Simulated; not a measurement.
```
W Se
1.0
     3.27904    0.00000    0.00000
    -1.63952    2.83973    0.00000
     0.00000    0.00000   12.79283
W Se
2 4
Direct
  0.66667 0.33333 0.25002
  0.33333 0.66667 0.74998
  0.33333 0.66667 0.38168
  0.66667 0.33333 0.88164
  0.33333 0.66667 0.11836
  0.66667 0.33333 0.61832
```

Space group P6₃/mmc (the run itself found P-3m1); a cell that goes back to a database of computed crystals (as listed there, or changed since), not necessarily the ambient phase; not relaxed (largest force 0.4 eV/Å).

These are results of an electronic-structure code, DFT r2SCAN, scalar-relativistic, plane waves, PAW, not measurements.

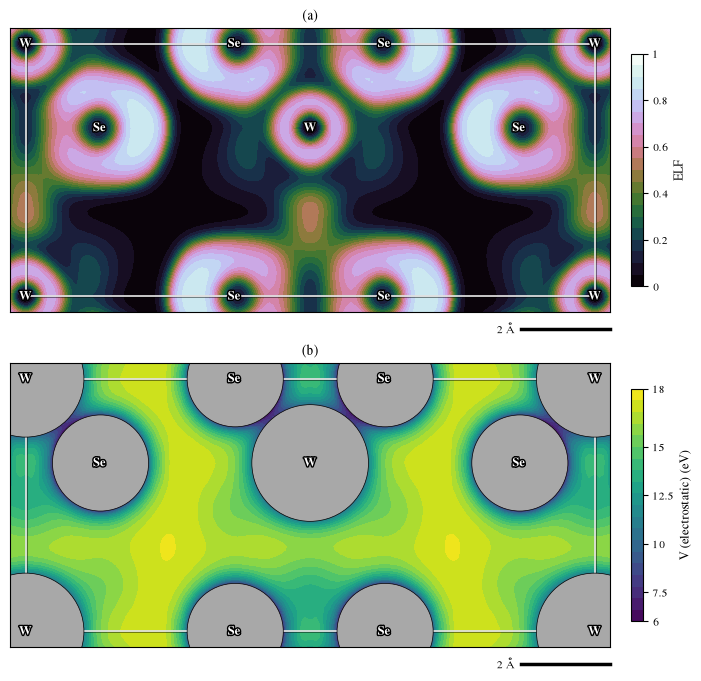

WSe₂. (a) ELF; (b) electrostatic potential energy of an electron on the (110) plane of the conventional cell. Grey discs cover the atomic cores in the potential map.

In a PAW calculation such maps are meaningful between the atoms, not at the nuclei.

### Read the bonding off the picture.

The section cuts through W and Se sites.
W–Se (2.53 Å): the ELF is about 0.55 at the midpoint.
The features right at W lie inside the PAW spheres, where the map follows smoothed inner orbitals and isn't to be read closely.
Outside the cores the potential energy rises away from the atoms and is highest about 2.4 Å from the nearest atoms; its zero is arbitrary.

### Does the calculation make it a metal, or give it a gap?

It is gapped, with a Kohn–Sham gap of 1.0 eV on the k-point mesh (the band edges may lie off the mesh, which would make the gap smaller).

### Which way does charge flow, and how much by Bader's partition?

Electrons move from W towards Se. Bader charges: W +1.16 and Se −0.58 e.

The r2SCAN single point behind this (6 atoms in its input) took 72 s on 2 threads of Arm Neoverse V2, with a peak memory of 1 GiB. The command was `dft run input.yaml --threads 2 --pin off --max-ram 5120MiB --backend cpu --events-out ev --progress --plain --runs-dir out`. The host was shared, so the time is rough. The program was a development build.
